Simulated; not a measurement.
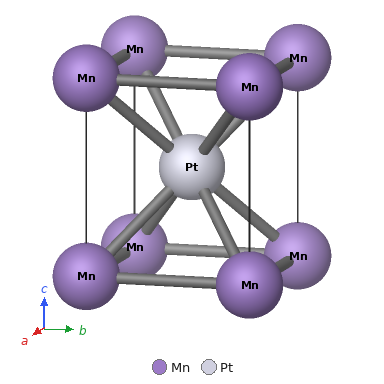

System: MnPt, space group P4/mmm (No. 123). The picture shows the conventional cell.

Starting cell:
```cif
data_structure
_symmetry_space_group_name_H-M 'P 1'
_symmetry_Int_Tables_number 1
_cell_length_a 2.9353
_cell_length_b 2.9353
_cell_length_c 3.4752
_cell_angle_alpha 90.000
_cell_angle_beta 90.000
_cell_angle_gamma 90.000
_cell_volume 29.94
loop_
_atom_site_label
_atom_site_type_symbol
_atom_site_fract_x
_atom_site_fract_y
_atom_site_fract_z
_atom_site_occupancy
Mn1 Mn 0.00000 0.00000 0.00000 1
Pt1 Pt 0.50000 0.50000 0.50000 1
```

One of the inputs:
```
crystal:
  lattice:
    - [2.83, 0.0, 0.0]
    - [0.0, 2.83, 0.0]
    - [0.0, 0.0, 3.66]
  atoms:
    - { symbol: Mn, position: [0.0, 0.0, 0.0], spin: 4.47 }
    - { symbol: Pt, position: [0.5, 0.5, 0.5], spin: 0.43 }
basis:
  ecutwfc: 500
kpoints:
  mp_grid: { grid: [14, 14, 12] }
hamiltonian:
  xc: r2scan
scf:
  occupations: { method: gaussian, width: 0.1 }
output:
  forces: true
  stress: true
  eigenvalues: true
  populations: true
  write_density: true
  write_potential: true
  elf: true
  volumetric_format: npy
magnetization:
  spin_polarized: true
relax:
  adjacent_minimum: "off"
  f_tol: 0.005
  max_steps: 80
  cell: { stress_tol: 0.05 }
```

Launched with:
```bash
dft run input.yaml --threads 1 --pin off --max-ram 2560MiB --backend cpu --events-out ev --progress --plain --runs-dir out
```

Method: third-order Birch-Murnaghan fit to density functional energies at scaled volumes of the given relaxed cell, shape and atoms relaxed at each volume (as far as symmetry leaves them free); energies count from the fitted minimum; plane waves with PAW datasets, Γ-centred k mesh. Level: r2SCAN, collinear spin. The state reached is ferromagnetic.

wave cutoff 500 eV; k mesh 14×14×12; occupations Gaussian; smearing width 0.1 eV.

Predict the energy above the minimum and pressure against volume. The volume takes the values 13.174, 13.623, 14.073, 14.522, 14.971, 15.420, 15.869, 16.468 Å³/atom.

A third-order Birch–Murnaghan fit gives V0 = 14.97 Å³/atom, B0 = 178 GPa and B′ = 5.8. The energy above the minimum is 159.7 meV/atom at volume 13.174 Å³/atom and 66.7 meV/atom at 16.468 Å³/atom; the lowest computed point is at volume 14.971 Å³/atom (−0.1 meV/atom), and no other minimum shows. The pressure falls from 32.46 GPa at volume 13.174 Å³/atom to −12.98 GPa at 16.468 Å³/atom, and changes sign near 14.97 Å³/atom. The solid is metallic at every point.

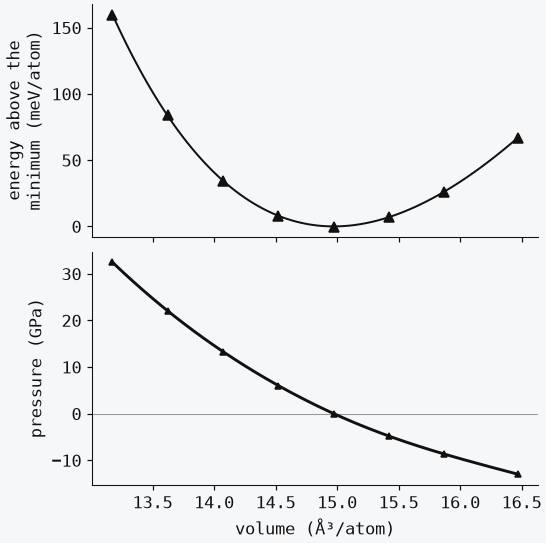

Keep in mind: state may not be the lowest.

Timing: 7 of the runs behind this (r2SCAN fixed-volume relaxation; inputs of 2 atoms) took 2 to 3.9 min of wall time each (median 3 min), on one thread of Arm Neoverse V1. The hosts were shared, so the times are rough. The program was a development build.
